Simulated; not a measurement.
# What a change does: single-point calculation on Ni₃Si

System: Ni₃Si (P4/mmm, 4 atoms in the cell).
Method of run A: DFT, PBE, plane waves, PAW, Ueff = 3 eV on Ni d, no spin polarisation.

The structure derives from an entry of the Crystallography Open Database. Text and figures count atoms from 1; the logs count them from 0 in places.

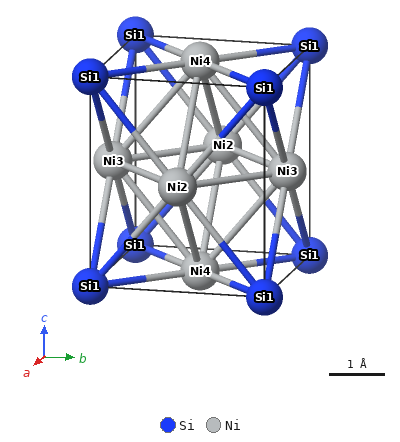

Fig. 1: The input geometry (ball-and-stick view of the cell of the calculation, seen slightly off an axis; atoms are numbered from 1 in the order of the input).

## The input, run A
```yaml
crystal:
  lattice:
    - [3.2995166376, 0.0, 0.0]
    - [0.0, 3.2995166376, 0.0]
    - [0.0, 0.0, 3.9594199651]
  atoms:
    - { symbol: Si, position: [0.0, 0.0, 0.0] }
    - { symbol: Ni, position: [0.0, 0.5, 0.5] }
    - { symbol: Ni, position: [0.5, 0.0, 0.5] }
    - { symbol: Ni, position: [0.5, 0.5, 0.0] }
basis:
  ecutwfc: 420
kpoints:
  mp_grid: { grid: [16, 16, 16] }
hamiltonian:
  xc: pbe
  hubbard: { sites: [{ species: Ni, l: d, u_eff: 3.0 }], double_counting: fll }
scf:
  occupations: { method: gaussian, width: 0.15 }
output:
  forces: true
  eigenvalues: true
  stress: true
```

Launched with:
```bash
dft run input.yaml --threads 1 --pin off --max-ram 2560MiB --backend cpu --events-out ev --progress --plain --runs-dir out
```

Hardware: 1 thread of Intel Xeon @ 2.50GHz (Skylake/Cascade Lake), 32 GiB of memory available, shared host.

## Output, shortened to warnings, some set-up lines, iterations and results (run A)
```
Basis set: ecut = 420 eV, 861 PW (Γ), exchange–correlation on 48×48×54 points (8 copies of the dense FFT grid, shifted against one another)
Symmetry: 16 space group operations
k-points: 405 of 4096
Initial density: superposition of atomic densities (chi_scale 0.1, normalization cell, long waves of neutral atoms under a Hubbard term (reshape's long-wave potential 0.00 eV rms, cloud 2.35 Å wide))
[...]
SCF iter   1: F=—  HF=-18152.781033 eV  |F-HF|=—  |Δ(HF+E_count)|=         —  Δρ=1.49e-1  dr2=8.36e0  ethr=3.10e-3  ⟨swp⟩=4.9  Hψ=47200  notcnv=0
SCF iter   2: F=—  HF=-18152.591421 eV  |F-HF|=—  |Δ(HF+E_count)|=   1.90e-1  Δρ=9.76e-2  dr2=2.14e0  ethr=3.10e-3  ⟨swp⟩=3.0  Hψ=30541  notcnv=0  defer=458
SCF iter   3: F=—  HF=-18152.195282 eV  |F-HF|=—  |Δ(HF+E_count)|=   3.96e-1  Δρ=6.59e-2  dr2=2.01e0  ethr=3.10e-3  ⟨swp⟩=3.0  Hψ=27906  notcnv=0  defer=418
SCF iter   4: F=—  HF=-18152.104853 eV  |F-HF|=—  |Δ(HF+E_count)|=   9.04e-2  Δρ=5.25e-2  dr2=1.04e0  ethr=3.10e-3  ⟨swp⟩=2.4  Hψ=20750  notcnv=0  defer=422
SCF iter   5: F=—  HF=-18151.944483 eV  |F-HF|=—  |Δ(HF+E_count)|=   1.60e-1  Δρ=1.11e-2  dr2=6.61e-2  ethr=1.79e-3  ⟨swp⟩=2.0  Hψ=19312  notcnv=0  defer=435
SCF iter   6: F=—  HF=-18151.936703 eV  |F-HF|=—  |Δ(HF+E_count)|=   7.78e-3  Δρ=3.17e-3  dr2=5.35e-3  ethr=1.14e-4  ⟨swp⟩=2.0  Hψ=20974  notcnv=0  defer=429
SCF iter   7: F=—  HF=-18151.934958 eV  |F-HF|=—  |Δ(HF+E_count)|=   1.75e-3  Δρ=3.78e-3  dr2=5.21e-3  ethr=9.22e-6  ⟨swp⟩=2.0  Hψ=20801  notcnv=0  defer=427
SCF iter   8: F=—  HF=-18151.934711 eV  |F-HF|=—  |Δ(HF+E_count)|=   2.46e-4  Δρ=3.06e-4  dr2=2.83e-5  ethr=8.98e-6  ⟨swp⟩=1.0  Hψ=13765  notcnv=0  defer=427
SCF iter   9: F=—  HF=-18151.934709 eV  |F-HF|=—  |Δ(HF+E_count)|=   2.14e-6  Δρ=3.09e-4  dr2=2.85e-5  ethr=4.88e-8  ⟨swp⟩=2.0  Hψ=24609  notcnv=0  defer=427
SCF iter  10: F=—  HF=-18151.934707 eV  |F-HF|=—  |Δ(HF+E_count)|=   2.15e-6  Δρ=5.96e-5  dr2=1.36e-6  ethr=4.88e-8  ⟨swp⟩=1.9  Hψ=15520  notcnv=0  defer=427
SCF iter  11: F=—  HF=-18151.934707 eV  |F-HF|=—  |Δ(HF+E_count)|=   7.17e-9  Δρ=4.30e-5  dr2=6.18e-7  ethr=2.35e-9  ⟨swp⟩=1.3  Hψ=14074  notcnv=0  defer=427
SCF iter  12: F=-18151.934707 eV  HF=-18151.934707 eV  |F-HF|=1.93e-8  |Δ(HF+E_count)|=   5.26e-8  Δρ=8.11e-6  dr2=2.28e-8  ethr=1.72e-10  ⟨swp⟩=8.2  Hψ=64761  notcnv=0
SCF 1 converged in 12 iterations: F = -18151.934707 eV  dr2 = 2.28e-8
SCF converged after 12 iterations
Free energy (F): -18151.934707 eV
Harris-Foulkes:  -18151.934707 eV  (|F-HF|=1.93e-8)
Internal energy: -18151.918934 eV  (E = F + TS)
E sigma→0 (E₀):  -18151.926820 eV
Entropy (-TS):   -0.015773 eV (-3.943 meV/atom)
Fermi energy:    17.183911 eV
--- Per-component energies (eV) ---
  E_band       = -845.745434
  E_kinetic    = 902.186552
  E_local      = -11722.673537  (includes V_loc(G=0)·N_el)
  E_nonlocal   = 1948.487603
  E_hartree    = 5021.685097
  E_xc         = -312.340715
  E_vxc        = -378.620305  (∫ρ·V_xc dr)
  E_hubbard    = 4.122623  (on-site DFT+U / exact-exchange correction)
  E_vhub       = -32.121381  (the Hubbard potential's part of the band-sum identity)
  E_paw        = -5417.218345  (= ΣΔE_a)
  E_vpaw       = -1606.378456  (= ΣTr[D̂ρ^β])
  E_aug_tail   = 0.001543  (compensation charges beyond the density's cutoff)
  E_ewald      = -8576.169756
  E_smearing   = -0.015773  (= −TS)
  E_closure    = -0.000000  (closes the sum)
  Σ components = -18151.934707   (vs F -18151.934707, Δ=0.00e0)
--- Forces (eV/Å), atoms counted from 1 ---
  atom   1  Si    -0.00000000     0.00000000     0.00000000
  atom   2  Ni     0.00000000     0.00000000     0.00000000
  atom   3  Ni     0.00000000     0.00000000     0.00000000
  atom   4  Ni     0.00000000     0.00000000     0.00000000
  max |Σ_I F_I| component: 1.87e-28 eV/Å
--- Stress (GPa, compression-positive) ---
       14.973708       0.000000       0.000000
        0.000000      14.973708       0.000000
        0.000000       0.000000     -19.996035
  P = ⅓ Tr σ = 3.3171 GPa (33.171 kbar)
Occupation matrices written to [file]
```

The input of run B differs as follows (lines with − go, lines with + come):
```diff
-  hubbard: { sites: [{ species: Ni, l: d, u_eff: 3.0 }], double_counting: fll }
```

Predict how the results change.

The total energies belong to different models, so their difference says nothing on which is more stable or more accurate. The pressure goes from 3.32 to 4.23 GPa. The SCF takes 7 iterations against 12. On the same kind of shared host run B took about 0.43 times as long. The two runs start from different initial densities, which also moves the count.

## Output, shortened to warnings, some set-up lines, iterations and results (run B)
```
Basis set: ecut = 420 eV, 861 PW (Γ), exchange–correlation on 48×48×54 points (8 copies of the dense FFT grid, shifted against one another)
Symmetry: 16 space group operations
k-points: 405 of 4096
Initial density: superposition of atomic densities (neutral atoms: chi_scale 0, normalization atom), corrected by the library's trained network
[...]
SCF iter   1: F=—  HF=-18156.231510 eV  |F-HF|=—  |Δ(HF+E_count)|=         —  Δρ=1.63e-2  dr2=1.00e-1  ethr=1.77e-3  ⟨swp⟩=5.2  Hψ=49826  notcnv=0
SCF iter   2: F=—  HF=-18156.226905 eV  |F-HF|=—  |Δ(HF+E_count)|=   4.61e-3  Δρ=5.99e-3  dr2=1.71e-2  ethr=1.73e-4  ⟨swp⟩=1.1  Hψ=17546  notcnv=0
SCF iter   3: F=—  HF=-18156.225570 eV  |F-HF|=—  |Δ(HF+E_count)|=   1.33e-3  Δρ=1.54e-3  dr2=1.65e-3  ethr=2.95e-5  ⟨swp⟩=1.4  Hψ=14010  notcnv=0
SCF iter   4: F=—  HF=-18156.225422 eV  |F-HF|=—  |Δ(HF+E_count)|=   1.48e-4  Δρ=3.43e-4  dr2=7.45e-5  ethr=2.84e-6  ⟨swp⟩=1.8  Hψ=14836  notcnv=0
SCF iter   5: F=—  HF=-18156.225449 eV  |F-HF|=—  |Δ(HF+E_count)|=   2.68e-5  Δρ=3.17e-4  dr2=3.20e-5  ethr=1.28e-7  ⟨swp⟩=2.0  Hψ=22954  notcnv=0
SCF iter   6: F=—  HF=-18156.225443 eV  |F-HF|=—  |Δ(HF+E_count)|=   6.20e-6  Δρ=7.73e-5  dr2=2.58e-6  ethr=5.51e-8  ⟨swp⟩=2.3  Hψ=20356  notcnv=0
SCF iter   7: F=-18156.225443 eV  HF=-18156.225443 eV  |F-HF|=2.22e-8  |Δ(HF+E_count)|=   7.36e-8  Δρ=9.58e-6  dr2=4.35e-8  ethr=1.72e-10  ⟨swp⟩=7.0  Hψ=70500  notcnv=0
SCF 1 converged in 7 iterations: F = -18156.225443 eV  dr2 = 4.35e-8
SCF converged after 7 iterations
Free energy (F): -18156.225443 eV
Harris-Foulkes:  -18156.225443 eV  (|F-HF|=2.22e-8)
Internal energy: -18156.207264 eV  (E = F + TS)
E sigma→0 (E₀):  -18156.216353 eV
Entropy (-TS):   -0.018179 eV (-4.545 meV/atom)
Fermi energy:    17.629180 eV
--- Per-component energies (eV) ---
  E_band       = -842.439855
  E_kinetic    = 897.255904
  E_local      = -11676.989658  (includes V_loc(G=0)·N_el)
  E_nonlocal   = 1934.591046
  E_hartree    = 4984.052299
  E_xc         = -313.172914
  E_vxc        = -379.729060  (∫ρ·V_xc dr)
  E_paw        = -5405.775726  (= ΣΔE_a)
  E_vpaw       = -1585.674575  (= ΣTr[D̂ρ^β])
  E_aug_tail   = 0.001540  (compensation charges beyond the density's cutoff)
  E_ewald      = -8576.169756
  E_smearing   = -0.018179  (= −TS)
  E_closure    = 0.000000  (closes the sum)
  Σ components = -18156.225443   (vs F -18156.225443, Δ=0.00e0)
--- Forces (eV/Å), atoms counted from 1 ---
  atom   1  Si    -0.00000000     0.00000000     0.00000000
  atom   2  Ni     0.00000000     0.00000000     0.00000000
  atom   3  Ni     0.00000000     0.00000000     0.00000000
  atom   4  Ni     0.00000000     0.00000000     0.00000000
  max |Σ_I F_I| component: 1.90e-28 eV/Å
--- Stress (GPa, compression-positive) ---
       16.970014       0.000000       0.000000
        0.000000      16.970014       0.000000
        0.000000       0.000000     -21.260153
  P = ⅓ Tr σ = 4.2266 GPa (42.266 kbar)
```

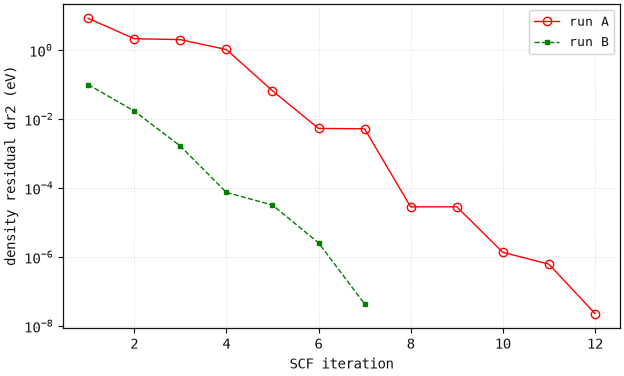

Fig. 2: Convergence of the two runs: density residual dr2 against the SCF iteration. Run A takes 12 iterations in all, and run B takes 7.

## The two runs side by side

```csv
quantity,run A,run B
outcome,converged,converged
free energy per atom (eV),−4537.9837,−4539.0564
"energy per atom, smearing taken to zero (eV)",−4537.9817,−4539.0541
gap on the mesh (eV),0.00,0.00
pressure (GPa),3.32,4.23
largest force (eV/Å),0.000,0.000
SCF iterations,12,7
irreducible k-points,405,405
plane waves at Γ,861,861
wall time (shared host),71 s,31 s
```

For both runs: The run has no spin polarisation, so a magnetic state may lie lower.
